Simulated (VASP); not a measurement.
This input was run:

POSCAR:
```
ZnSe
1.0
    0.0000000000      2.8202400000      2.8202400000
    2.8202400000      0.0000000000      2.8202400000
    2.8202400000      2.8202400000      0.0000000000
Zn Se
1 1
Direct
    0.0000000000      0.0000000000      0.0000000000
    0.2500000000      0.2500000000      0.2500000000
```

INCAR.step1:
```
PREC = Accurate
ENCUT = 520
EDIFF = 1E-5
ISMEAR = 0
SIGMA = 0.02
LREAL = F
LASPH = T
NELM = 100
ALGO = Normal
ISIF = 2
LWAVE = T
LCHARG = F
NBANDS = 16
GGA = PE
```

INCAR.step2:
```
PREC = Accurate
ENCUT = 520
EDIFF = 1E-7
ISMEAR = 0
SIGMA = 0.02
LREAL = F
LASPH = T
NELM = 100
ALGO = Normal
ISIF = 2
LWAVE = F
LCHARG = F
METAGGA = MBJ
NBANDS = 16
ISTART = 1
```

KPOINTS:
```
Automatic mesh
0
Gamma
  8 8 8
```

KPOINTS_OPT:
```
path GXWKGLUWLK,UX
10
line-mode
reciprocal
 0.0000000000  0.0000000000  0.0000000000  G
 0.5000000000  0.0000000000  0.5000000000  X

 0.5000000000  0.0000000000  0.5000000000  X
 0.5000000000  0.2500000000  0.7500000000  W

 0.5000000000  0.2500000000  0.7500000000  W
 0.3750000000  0.3750000000  0.7500000000  K

 0.3750000000  0.3750000000  0.7500000000  K
 0.0000000000  0.0000000000  0.0000000000  G

 0.0000000000  0.0000000000  0.0000000000  G
 0.5000000000  0.5000000000  0.5000000000  L

 0.5000000000  0.5000000000  0.5000000000  L
 0.6250000000  0.2500000000  0.6250000000  U

 0.6250000000  0.2500000000  0.6250000000  U
 0.5000000000  0.2500000000  0.7500000000  W

 0.5000000000  0.2500000000  0.7500000000  W
 0.5000000000  0.5000000000  0.5000000000  L

 0.5000000000  0.5000000000  0.5000000000  L
 0.3750000000  0.3750000000  0.7500000000  K

 0.6250000000  0.2500000000  0.6250000000  U
 0.5000000000  0.0000000000  0.5000000000  X
```

System: zincblende ZnSe, space group F-43m (No. 216), 2 atoms in the primitive cell.

Level of theory: TB-mBJ, VASP PAW PBE potentials, release 64 (Zn, Se), no spin polarisation, no spin-orbit coupling, 8×8×8 k mesh, 520 eV cutoff, Gaussian smearing of 0.02 eV; code VASP.

What will the band structure look like? The path is Γ–X–W–K–Γ–L–U–W–L–K|U–X.

The material is gapped. The gap along this path is 2.82 eV and direct: both edges lie at Γ. Three bands meet at the valence-band top at Γ: it is triply degenerate (spin aside). The direct gaps are 4.56 eV at L, 6.17 eV at K and 5.92 eV at X.

The PAW data sets were made with another functional. Spin-orbit coupling is left out, which matters for Se. This is a model potential built to give gaps, with no total energy. The cell was derived from a database entry in an earlier step, so it needn't be the measured one.

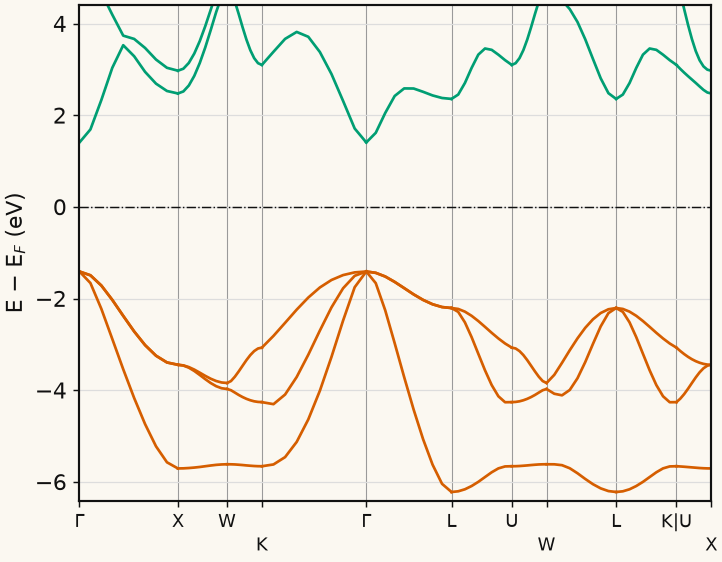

Band structure. Energies are counted from the Fermi level, put mid-gap where there is a gap.

The TB-mBJ band structure behind this (2 atoms in its input) took 2.6 min of wall time on one MPI rank of Intel Xeon Platinum 8259CL (Skylake/Cascade Lake). The command was `mpirun -np 1 vasp_std > vasp.out`. The host was shared with other jobs.
